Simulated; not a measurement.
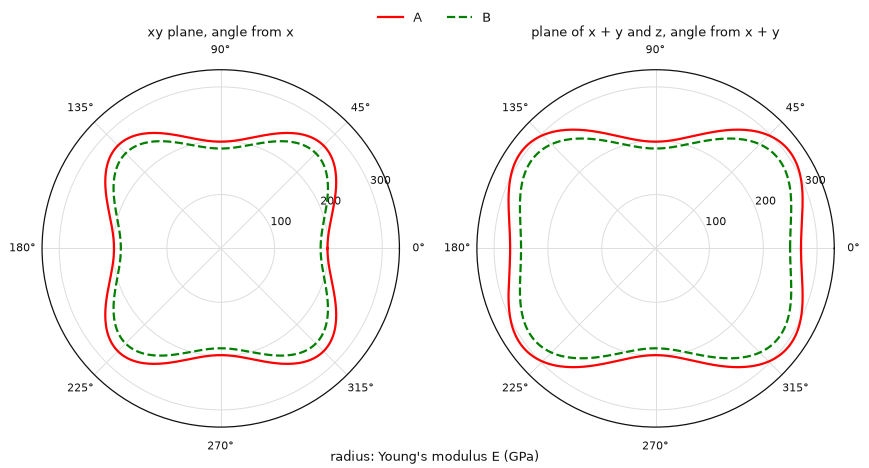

The figure compares two calculations of the directional Young's modulus. The first is for YPt₃, space group Pm-3m (No. 221).

Starting cell:
```yaml
crystal:
  lattice:
    - [4.05068, 0.00000, 0.00000]
    - [0.00000, 4.05068, 0.00000]
    - [0.00000, 0.00000, 4.05068]
  atoms:
    - { symbol: Y, position: [0.00000, 0.00000, 0.00000] }
    - { symbol: Pt, position: [0.00000, 0.50000, 0.50000] }
    - { symbol: Pt, position: [0.50000, 0.00000, 0.50000] }
    - { symbol: Pt, position: [0.50000, 0.50000, 0.00000] }
```

Method: elastic stress-strain coefficients at zero temperature from small strains of the given cell, Voigt order xx yy zz yz xz xy, Cartesian axes of the cell vectors; plane waves with PAW datasets, Γ-centred k mesh. Level: PBEsol, no spin polarisation.

wave cutoff 420 eV; k mesh 10×10×10; occupations Fermi–Dirac; smearing width 0.15 eV; ions relaxed; strain amplitude 0.005.

In the second, the cell is compressed by 1.8 % in volume, to 16.31 Å³/atom.

> Which of A and B is the second calculation, and what did the change do?

A. The bulk modulus rises from 205.2 to 224.9 GPa (+10 %), the shear modulus rises from 91.7 to 98.8 GPa (+7.7 %), the least Young's modulus over all directions rises from 185.5 to 198.2 GPa (+6.8 %) and the largest rises from 282.6 to 307.4 GPa (+8.8 %). The shift of the bulk modulus amounts to a pressure derivative K′ = −d ln K/d ln V of 4.93.

For both, limits of the calculation: metal sensitive to the k mesh.

Of two timed runs behind this (PBEsol elastic-constant; inputs of 4 atoms), the shorter took 76 s of wall time and the longer 77 s, on one thread of Arm Neoverse V2. Launch command: `dft run input.yaml --threads 1 --pin off --max-ram 3072MiB --backend cpu --events-out ev --progress --plain --runs-dir out`. The hosts were shared, so the times are rough. The program was a development build.
